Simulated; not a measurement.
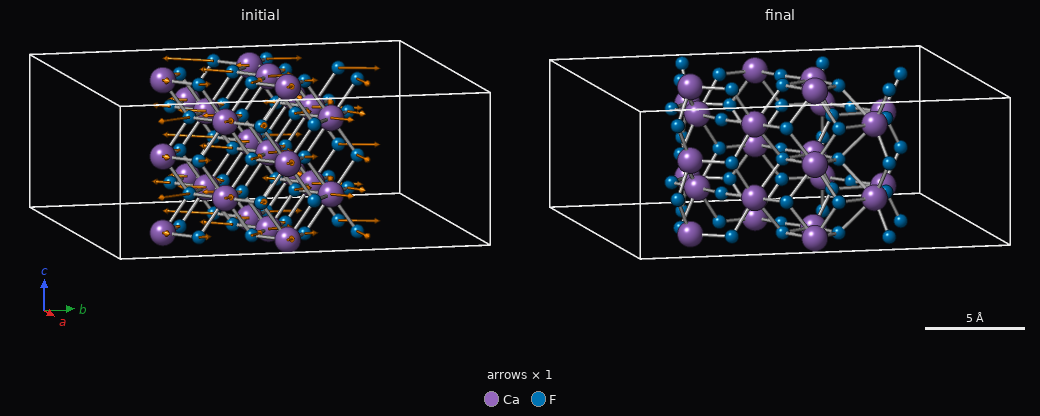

The structure of a wire of composition CaF₂ before (left) and after (right) a relaxation, at one scale. The orange arrows give the displacements (the part carried along by the change of the cell is left out), at their true length.

The picture is a ball-and-stick view of the 2 repeat of the cell, with the vacuum cut short, seen slightly off an axis.

Case: wire along [1 1 0], 30 atoms a period.

Level of theory: DFT PBE, scalar-relativistic, plane waves, PAW.

Input file:
```yaml
crystal:
  lattice:
    - [18.7, 0.0, 0.0]
    - [0.0, 18.9, 0.0]
    - [0.0, 0.0, 3.8964599889]
  atoms:
    - { symbol: Ca, position: [0.5520917111, 0.5364446201, 0.0] }
    - { symbol: Ca, position: [0.5520917111, 0.2448876592, 0.0] }
    - { symbol: F, position: [0.2395414446, 0.6093338603, 0.0] }
    - { symbol: F, position: [0.6562751332, 0.6093338603, 0.0] }
    - { symbol: F, position: [0.6562751332, 0.3177768994, 0.0] }
    - { symbol: F, position: [0.5520917111, 0.6093338603, 0.5] }
    - { symbol: F, position: [0.5520917111, 0.3177768994, 0.5] }
    - { symbol: Ca, position: [0.4479082889, 0.6822231006, 0.5] }
    - { symbol: Ca, position: [0.4479082889, 0.3906661397, 0.5] }
    - { symbol: F, position: [0.5520917111, 0.7551123408, 0.5] }
    - { symbol: F, position: [0.5520917111, 0.4635553799, 0.5] }
    - { symbol: F, position: [0.2395414446, 0.4635553799, 0.0] }
    - { symbol: F, position: [0.6562751332, 0.7551123408, 0.0] }
    - { symbol: F, position: [0.6562751332, 0.4635553799, 0.0] }
    - { symbol: Ca, position: [0.2395414446, 0.6822231006, 0.5] }
    - { symbol: Ca, position: [0.2395414446, 0.3906661397, 0.5] }
    - { symbol: Ca, position: [0.6562751332, 0.6822231006, 0.5] }
    - { symbol: Ca, position: [0.6562751332, 0.3906661397, 0.5] }
    - { symbol: F, position: [0.3437248668, 0.7551123408, 0.5] }
    - { symbol: F, position: [0.3437248668, 0.4635553799, 0.5] }
    - { symbol: F, position: [0.7604585554, 0.4635553799, 0.5] }
    - { symbol: F, position: [0.4479082889, 0.7551123408, 0.0] }
    - { symbol: F, position: [0.4479082889, 0.4635553799, 0.0] }
    - { symbol: Ca, position: [0.3437248668, 0.5364446201, 0.0] }
    - { symbol: Ca, position: [0.7604585554, 0.5364446201, 0.0] }
    - { symbol: F, position: [0.4479082889, 0.6093338603, 0.0] }
    - { symbol: F, position: [0.4479082889, 0.3177768994, 0.0] }
    - { symbol: F, position: [0.3437248668, 0.6093338603, 0.5] }
    - { symbol: F, position: [0.3437248668, 0.3177768994, 0.5] }
    - { symbol: F, position: [0.7604585554, 0.6093338603, 0.5] }
basis:
  ecutwfc: 420
kpoints:
  mp_grid: { grid: [1, 1, 9] }
hamiltonian:
  xc: pbe
scf:
  occupations: { method: gaussian, width: 0.05 }
output:
  forces: true
  stress: true
  eigenvalues: true
  populations: true
  write_density: true
  write_potential: true
  elf: true
  volumetric_format: npy
relax:
  adjacent_minimum: "off"
  f_tol: 0.02
  max_steps: 45
  cell: { fix: [a, b, alpha, beta, gamma], stress_tol: 0.03 }
```

Command:
```bash
dft run input.yaml --threads 4 --pin off --max-ram 11264MiB --backend cpu --events-out ev --progress --plain --runs-dir out
```

> What changed between the two?

The relaxation stopped without meeting its thresholds, so the last structure isn't shown to be converged. It used up its limit of 45 steps. The energy falls by 8.916 eV per cell of the calculation in 43 accepted moves (44 points after the start). The largest force component goes from 3.7 to 0.49 eV/Å. The line search rejected the trial step at point 33 of the run. The atom that moves furthest relative to the centre of the atoms is F12 (2.75 Å). Largest moves by element: F 2.75 Å, Ca 2.62 Å. Along the periodic axis the drawn cell goes c 7.793 → 7.524 Å (−3.4 %). Near-neighbour distances that change, for instance: Ca8–F28 2.386 → 5.605 Å, Ca8–F26 2.386 → 5.507 Å, Ca1–F11 2.386 → 5.108 Å, F12–Ca24 2.386 → 4.407 Å. Bonds break, among them: Ca1–F11 (2.39 → 5.11 Å), Ca1–F23 (2.39 → 5.11 Å), Ca8–F26 (2.39 → 5.51 Å), Ca8–F28 (2.39 → 5.60 Å). Bond angles that change, for instance: F6–Ca8–F19 180.0° → 67.4°, F14–Ca1–F26 180.0° → 91.3°, F11–Ca18–F21 109.5° → 179.7°. The run took 19 min on 4 threads of Intel(R) Xeon(R) 6975P-C (Granite Rapids), with other jobs on the host, peak memory 3.9 GiB.
